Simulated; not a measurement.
```xyz
2
Lattice="5.5002 0.0000 0.0000 0.0000 5.5002 0.0000 0.0000 0.0000 8.1945" Properties=species:S:1:pos:R:3 pbc="T T T"
Cs    0.0000    0.0000    0.0000
Cs    2.7501    2.7501    4.0972
```

Space group I4/mmm; a cell that goes back to a database of computed crystals (as listed there, or changed since), not necessarily the ambient phase; computed without spin polarisation.

The calculation used an electronic-structure code, DFT r2SCAN, scalar-relativistic, plane waves, PAW.

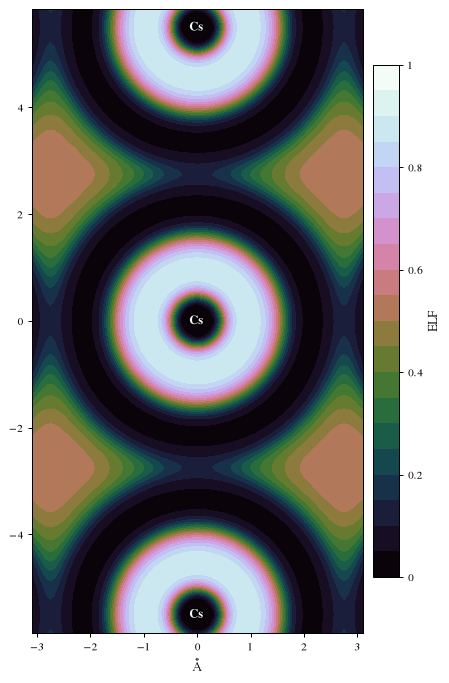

Cs. Electron localisation function on the (001) plane of the conventional cell.

Question: What does the map show?

Answer:
- The section cuts through Cs sites.
- Cs–Cs (5.50 Å): the ELF is about 0.15 at the midpoint (no localised pair shows between them).
- The features right at Cs lie inside the PAW spheres, where the map follows smoothed inner orbitals and isn't to be read closely.

Run time: the r2SCAN single point behind this took 41 s of wall time on one thread (processor not recorded). The command was `dft run input.yaml --threads 1 --pin off --max-ram 1228MiB --backend cpu --events-out ev --progress --plain --runs-dir out`. The program was a development build.
